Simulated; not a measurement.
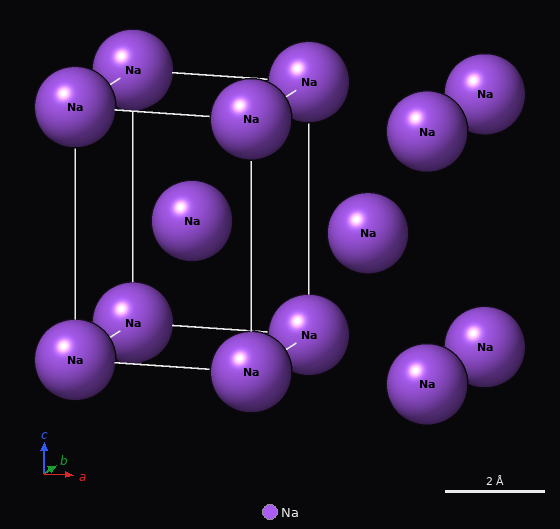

This is crystalline Na (set up in I4/mmm) in its unrelaxed database cell. Style: spheres-only. Shown: the conventional cell (2 times the calculation's cell), repeated 2 × 1 × 1 with one cell outlined, slightly off an axis. Lengths and directions refer to the drawn axes.

Level of theory: DFT PBEsol, scalar-relativistic, plane waves, PAW. Set-up: plane-wave cutoff 420 eV; k-point mesh 16 × 16 × 16; occupations gaussian; smearing width 0.1 eV; no spin polarisation.

Now this is done to it. The cell is strained by −3.9 % along c and −2.4 % across it (volume −8.5 %), the atoms keeping their fractional coordinates. No relaxation follows.

The input:
```yaml
crystal:
  lattice:
    - [-1.8430098599, 1.8430098599, 2.534475635]
    - [1.8430098599, -1.8430098599, 2.534475635]
    - [1.8430098599, 1.8430098599, -2.534475635]
  atoms:
    - { symbol: Na, position: [0.0, 0.0, 0.0] }
basis:
  ecutwfc: 420
kpoints:
  mp_grid: { grid: [16, 16, 16] }
hamiltonian:
  xc: pbesol
scf:
  occupations: { method: gaussian, width: 0.1 }
output:
  forces: true
  stress: true
  eigenvalues: true
  populations: true
```

**What does the calculation give for the changed structure?**

Near-neighbour distances before and after: Na–Na 3.753 → 3.636 Å, Na–Na 3.777 → 3.686 Å. The space group stays I4/mmm (No. 139). Energy change: +1.7 meV per atom. The pressure goes from −0.3 to 0.5 GPa. All forces vanish by symmetry.

Drawn alike, the variant:

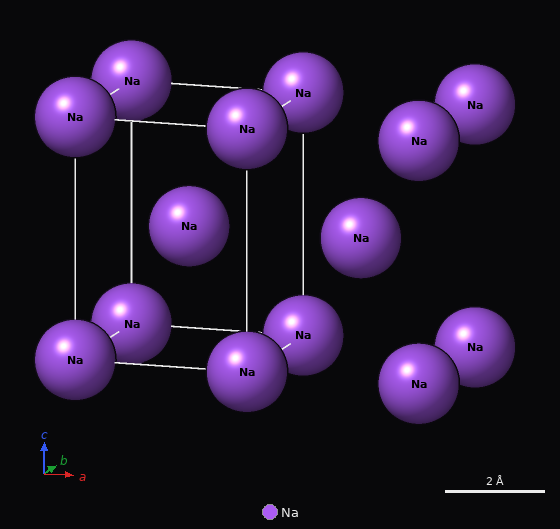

Of two timed runs behind this (PBEsol single point), the shorter took 3.7 s of wall time and the longer 4.4 s, on one thread (processor not recorded). The program was a development build.
